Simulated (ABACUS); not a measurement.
# RbBr (Pm-3m) in ABACUS: equation of state, part 2 of 2

ABACUS 3.10.1. The steps go on from the part before.

**3. Equation of state, PBE, 33.72 Å³/atom (volume scaled by 0.96)**

Contents of INPUT:

```
INPUT_PARAMETERS
suffix              RbBr
calculation         scf
basis_type          pw
pseudo_dir          ./
symmetry            1
dft_functional      pbe
ecutwfc             47
pseudo_rcut         10
nspin               1
nbands              12
ks_solver           dav
smearing_method     fd
smearing_sigma      0.00367493
scf_thr             1e-08
scf_nmax            100
mixing_type         broyden
mixing_beta         0.7
cal_force           1
cal_stress          1
kpar                4
```

Contents of STRU:

```
ATOMIC_SPECIES
Rb 85.4678 Rb.upf
Br 79.9040 Br.upf

LATTICE_CONSTANT
1.8897261246

LATTICE_VECTORS
4.0703126628 0.0000000000 0.0000000000
0.0000000000 4.0703126628 0.0000000000
0.0000000000 0.0000000000 4.0703126628

ATOMIC_POSITIONS
Direct

Rb
0.0
1
0.0000000000 0.0000000000 0.0000000000 1 1 1

Br
0.0
1
0.5000000000 0.5000000000 0.5000000000 1 1 1
```

Contents of KPT:

```
K_POINTS
0
Gamma
7 7 7 0 0 0
```

Potentials or basis: PseudoDojo NC SR 0.4.1 PBE standard, plane waves.

Command:

```bash
$ OMP_NUM_THREADS=1 mpirun -np 4 abacus > log
```

It took 2.4 s on 4 MPI ranks of Intel Xeon Platinum 8488C (Sapphire Rapids), shared host; peak memory 0.28 GiB.

Results (log left out):

```yaml
Free_energy: -1168.3008 eV
Pressure: 1.6 GPa
Band_gap_on_the_k_mesh: 4.25 eV, indirect (least direct gap 4.38 eV)
```

Caveat: an odd mesh through Γ misses points on the zone boundary, where band edges often lie.

**4. Equation of state, PBE, 34.42 Å³/atom (volume scaled by 0.98)**

INPUT is that of step 3.

STRU, as its differences from that of step 3:

```diff
@@ -8,5 +8,5 @@
 LATTICE_VECTORS
-4.0703126628 0.0000000000 0.0000000000
-0.0000000000 4.0703126628 0.0000000000
-0.0000000000 0.0000000000 4.0703126628
+4.0983846716 0.0000000000 0.0000000000
+0.0000000000 4.0983846716 0.0000000000
+0.0000000000 0.0000000000 4.0983846716
```

KPT is that of step 3.

Potentials or basis: PseudoDojo NC SR 0.4.1 PBE standard, plane waves.

Command:

```bash
$ OMP_NUM_THREADS=1 mpirun -np 4 abacus > log
```

running log:

```text
ABACUS v3.10.1

               Atomic-orbital Based Ab-initio Computation at UStc

 ------------------------------------------------------------------------------------

 READING GENERAL INFORMATION
                           global_out_dir = OUT.RbBr/
                           global_in_card = INPUT
                               pseudo_dir = ./
                              orbital_dir =
                                    DSIZE = 4
                                    GSIZE = 1

 READING UNITCELL INFORMATION
                                    ntype = 2
                  lattice constant (Bohr) = 1.88973
              lattice constant (Angstrom) = 1

 READING ATOM TYPE 1
                               atom label = Rb
                      L=0, number of zeta = 1
                      L=1, number of zeta = 1
[... 387 lines left out ...]
       4       -6.08431      0.0699708
       5       -6.07443      0.0699708
       6        2.30805      0.0699708
       7        2.57841      0.0699708
       8        2.79146      0.0699708
       9        8.02981    7.86056e-35
      10        8.96389    6.05518e-43
      11        9.28105    1.06481e-45
      12        12.4221    5.55204e-73

------------------------------------------------------------------------------------------
 TOTAL-FORCE (eV/Angstrom)
------------------------------------------------------------------------------------------
                       Rb1         0.0000000000         0.0000000000         0.0000000000
                       Br1         0.0000000000         0.0000000000         0.0000000000
------------------------------------------------------------------------------------------

----------------------------------------------------------------
 TOTAL-STRESS (KBAR)
----------------------------------------------------------------
        11.7098527429        -0.0000000000         0.0000000000
        -0.0000000000        11.7098527429         0.0000000000
         0.0000000000         0.0000000000        11.7098527429
----------------------------------------------------------------
 TOTAL-PRESSURE: 11.709853 KBAR

 --------------------------------------------
 !FINAL_ETOT_IS -1168.3129154930304594 eV
 --------------------------------------------
```

Run time: 2.5 s. Hardware: 4 MPI ranks of Intel Xeon Platinum 8488C (Sapphire Rapids), shared host; peak memory 0.28 GiB.

What came out:

* Free energy: -1168.3129 eV
* Pressure: 1.2 GPa
* Band gap on the k mesh: 4.18 eV, indirect (least direct gap 4.31 eV)

Caveat: an odd mesh through Γ misses points on the zone boundary, where band edges often lie.

**5. Equation of state, PBE, 35.12 Å³/atom**

INPUT is that of step 4.

STRU, as its differences from that of step 4:

```diff
@@ -8,5 +8,5 @@
 LATTICE_VECTORS
-4.0983846716 0.0000000000 0.0000000000
-0.0000000000 4.0983846716 0.0000000000
-0.0000000000 0.0000000000 4.0983846716
+4.1260773000 0.0000000000 0.0000000000
+0.0000000000 4.1260773000 0.0000000000
+0.0000000000 0.0000000000 4.1260773000
```

KPT is that of step 4.

Command:

```bash
$ OMP_NUM_THREADS=1 mpirun -np 4 abacus > log
```

Wall time 2.8 s (4 MPI ranks of Intel Xeon Platinum 8488C (Sapphire Rapids), shared host); peak memory 0.28 GiB.

It converged, with:

* Free energy: -1168.3215 eV
* Pressure: 0.8 GPa
* Band gap on the k mesh: 4.10 eV, indirect (least direct gap 4.23 eV)

Caveat: an odd mesh through Γ misses points on the zone boundary, where band edges often lie.

**6. Equation of state, PBE, 35.82 Å³/atom (volume scaled by 1.02)**

INPUT is that of step 5.

STRU, as its differences from that of step 5:

```diff
@@ -8,5 +8,5 @@
 LATTICE_VECTORS
-4.1260773000 0.0000000000 0.0000000000
-0.0000000000 4.1260773000 0.0000000000
-0.0000000000 0.0000000000 4.1260773000
+4.1534031116 0.0000000000 0.0000000000
+0.0000000000 4.1534031116 0.0000000000
+0.0000000000 0.0000000000 4.1534031116
```

KPT is that of step 5.

Potentials or basis: PseudoDojo NC SR 0.4.1 PBE standard, plane waves.

Command:

```bash
$ OMP_NUM_THREADS=1 mpirun -np 4 abacus > log
```

Run time: 3 s. Hardware: 4 MPI ranks of Intel Xeon Platinum 8488C (Sapphire Rapids), shared host; peak memory 0.28 GiB.

The run converged. Its results:

* Free energy: -1168.3270 eV
* Pressure: 0.5 GPa
* Band gap on the k mesh: 4.04 eV, indirect (least direct gap 4.17 eV)

Caveat: an odd mesh through Γ misses points on the zone boundary, where band edges often lie.

**7. Equation of state, PBE, 36.53 Å³/atom (volume scaled by 1.04)**

INPUT is that of step 6.

STRU, as its differences from that of step 6:

```diff
@@ -8,5 +8,5 @@
 LATTICE_VECTORS
-4.1534031116 0.0000000000 0.0000000000
-0.0000000000 4.1534031116 0.0000000000
-0.0000000000 0.0000000000 4.1534031116
+4.1803740174 0.0000000000 0.0000000000
+0.0000000000 4.1803740174 0.0000000000
+0.0000000000 0.0000000000 4.1803740174
```

KPT is that of step 6.

Command:

```bash
$ OMP_NUM_THREADS=1 mpirun -np 4 abacus > log
```

It took 2.8 s on 4 MPI ranks of Intel Xeon Platinum 8488C (Sapphire Rapids), shared host; peak memory 0.28 GiB.

The run converged. Its results:

- Free energy: -1168.3298 eV
- Pressure: 0.2 GPa
- Band gap on the k mesh: 3.97 eV, indirect (least direct gap 4.10 eV)

Caveat: an odd mesh through Γ misses points on the zone boundary, where band edges often lie.

**8. Equation of state, PBE, 37.23 Å³/atom (volume scaled by 1.06)**

INPUT is that of step 7.

STRU, as its differences from that of step 7:

```diff
@@ -8,5 +8,5 @@
 LATTICE_VECTORS
-4.1803740174 0.0000000000 0.0000000000
-0.0000000000 4.1803740174 0.0000000000
-0.0000000000 0.0000000000 4.1803740174
+4.2070013214 0.0000000000 0.0000000000
+0.0000000000 4.2070013214 0.0000000000
+0.0000000000 0.0000000000 4.2070013214
```

KPT is that of step 7.

Command:

```bash
$ OMP_NUM_THREADS=1 mpirun -np 4 abacus > log
```

Run time: 2.5 s. Hardware: 4 MPI ranks of Intel Xeon Platinum 8488C (Sapphire Rapids), shared host; peak memory 0.28 GiB.

Results (log left out):

```
Free energy            : -1168.3300 eV
Pressure               : -0.1 GPa
Band gap on the k mesh : 3.91 eV, indirect (least direct gap 4.04 eV)
```

Caveat: an odd mesh through Γ misses points on the zone boundary, where band edges often lie.

**9. Equation of state, PBE**

Potentials or basis: PseudoDojo NC SR 0.4.1 PBE standard, plane waves.

No new run: the results of the series are fitted here.

Results:

| Quantity | Value |
| --- | --- |
| Equilibrium volume | 36.95 Å³/atom |
| Bulk modulus | 13.9 GPa |
| Pressure derivative of the bulk modulus | 4.9 |

Energy against volume, from the lowest point:
| volume (Å³/atom) | energy (meV/atom) |
| --- | --- |
| 33.015 | 22.61 |
| 33.717 | 14.59 |
| 34.420 | 8.54 |
| 35.122 | 4.23 |
| 35.825 | 1.48 |
| 36.527 | 0.12 |
| 37.230 | 0.00 |

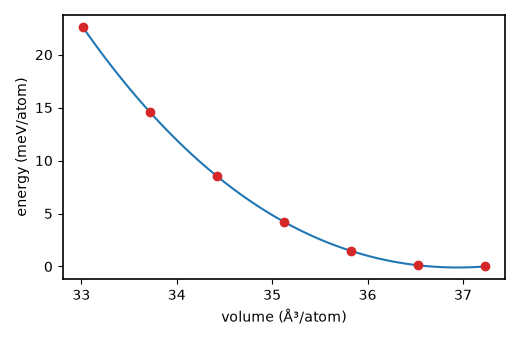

Energy against volume with the fitted curve.

PBE usually gives volumes a little too large and moduli too small. Zero-point motion and thermal expansion aren't in these numbers.
